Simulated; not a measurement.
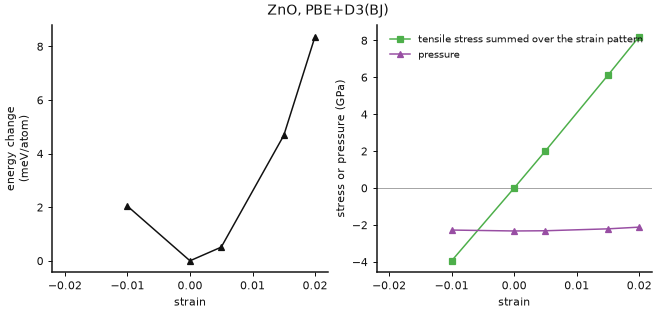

The figure shows the energy change, tensile stress summed over the strain pattern and pressure against strain for ZnO, space group P6_3/mmc (No. 194).

Structure:
```
CELL_PARAMETERS angstrom
3.28797 0.00000 0.00000
-1.64398 2.84746 0.00000
0.00000 0.00000 7.13044
ATOMIC_POSITIONS crystal
Zn 0.00000 0.00000 0.75000
Zn 0.00000 0.00000 0.25000
O 0.33333 0.66667 0.25000
O 0.66667 0.33333 0.75000
```

Calculation: homogeneous strain of a crystal along one Voigt pattern with engineering shear, fractional coordinates fixed, by plane-wave density functional theory with PAW datasets, free energies less that of the undisturbed cell, pressure positive in compression; scalar-relativistic. Level: PBE with D3(BJ), no spin polarisation.

```csv
setting,value
wave cutoff,420 eV
k mesh,9×9×4
occupations,Gaussian
smearing width,0.05 eV
k shift,"(0, 0, 0) (mesh steps)"
start,as given
strain pattern,"(1, -1, 0, 0, 0, 0) (xx yy zz yz xz xy with engineering shear)"
```

The points at strain −0.020 and −0.015 are left out of the plot. What values does the calculation give there?

| strain | energy change (meV/atom) | tensile stress summed over the strain pattern (GPa) | pressure (GPa) |
| --- | --- | --- | --- |
| −0.020 | 8.08 | −7.8 | −2.133 |
| −0.015 | 4.58 | −5.9 | −2.218 |

Caveats: odd k mesh can miss points on the zone edge; reference crystal is not relaxed.

Time and hardware: 7 of the runs behind this (PBE+D3(BJ) single point; inputs of 4 atoms) took 3.3 to 7.9 s of wall time each (median 6.8 s), on one thread (processor not recorded). Launch command: `dft run input.yaml --threads 1 --pin off --max-ram 1228MiB --backend cpu --events-out ev --progress --plain --runs-dir out`. The program was a development build.
